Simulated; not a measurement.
Al$_{2}$Ru

Space group I4/mmm; the calculation finds a residual pressure of about 4 GPa at this fixed cell. The cell comes from a database of computed structures, not from a measurement.

Input

```
crystal:
  lattice:
    - [-1.56042162, 1.56042162, 4.22180559]
    - [1.56042162, -1.56042162, 4.22180559]
    - [1.56042162, 1.56042162, -4.22180559]
  atoms:
    - { symbol: Al, position: [0.65920219, 0.65920219, 0.0] }
    - { symbol: Al, position: [0.34079781, 0.34079781, 0.0] }
    - { symbol: Ru, position: [0.0, 0.0, 0.0] }
basis:
  ecutwfc: 420
  fft_grid_basis: typed
kpoints:
  mp_grid: { grid: [16, 16, 16] }
hamiltonian:
  xc: pbe
scf:
  occupations: { method: gaussian, width: 0.05 }
output:
  forces: true
  stress: true
  eigenvalues: true
  bader: true
  write_density: true
  volumetric_format: npy
  elf: true
```

Command:

```sh
dft run input.yaml --threads 1 --pin off --max-ram 2560MiB --backend cpu --events-out ev --progress --plain --runs-dir out
```

The picture shows the conventional cell (a = 3.12 Å, b = 3.12 Å, c = 8.44 Å, α = 90.00°, β = 90.00°, γ = 90.00°).

The calculation used DFT PBE, scalar-relativistic, plane waves, PAW.

### Predict the deformation density (crystal less neutral atoms): where will charge gather?

Al–Ru (2.58 Å): Δρ is +0.05 e/Å³ at the midpoint.
- Al–Al (2.69 Å): Δρ is about zero at the midpoint.
- Ru–Ru (3.12 Å): Δρ is +0.04 e/Å³ at the midpoint.
- Over the whole cell, outside the masked cores, the largest gain, 0.06 e/Å³, lies 1.4 Å from an aluminium nucleus and 1.5 Å from a ruthenium one, and the largest loss lies at the edge of the masked core of Ru.
- In all about 0.24 e an atom is rearranged against the free atoms.
- Bader charges: Al +1.47 and Ru −2.95 e. Among metals such charges hang on how the charge between the atoms is shared out.

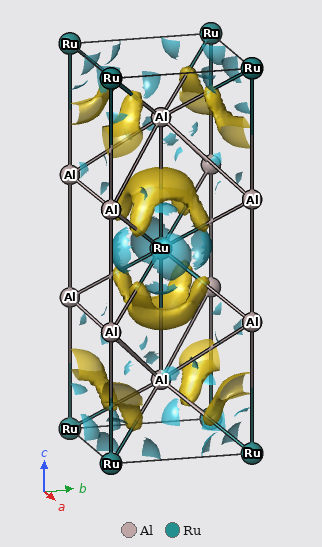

Computed deformation density: yellow surfaces at +0.05 and cyan ones at −0.05 e/Å³, in the conventional cell seen slightly off an axis (the regions close to the nuclei are left out).

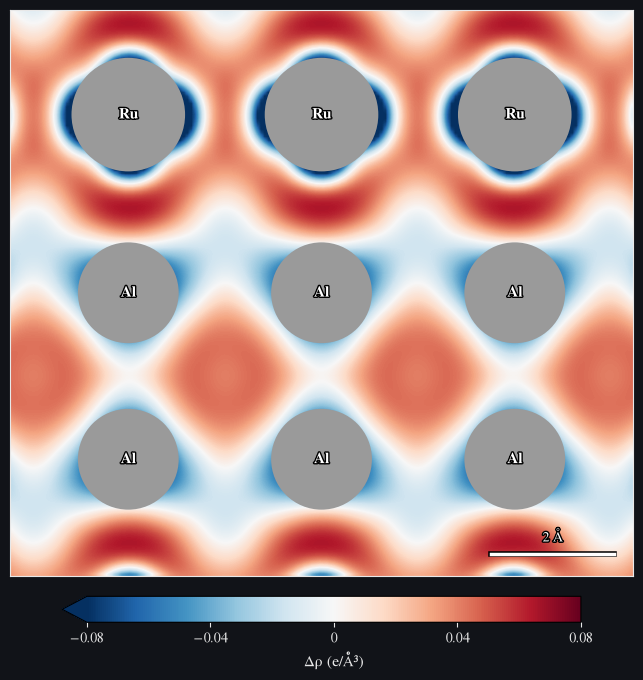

Computed deformation density: a map on the (100) plane of the conventional cell, with grey discs over the atomic cores.

Cores are masked to 0.8 Å (Al) and 0.9 Å (Ru).

In a PAW calculation such maps are meaningful between the atoms, not at the nuclei.

The run behind this (3 atoms in its input) took 40 s of wall time on one thread of Intel Xeon Platinum 8488C (Sapphire Rapids), with a peak memory of 0.51 GiB. The host was shared with other jobs. The program was a development build.
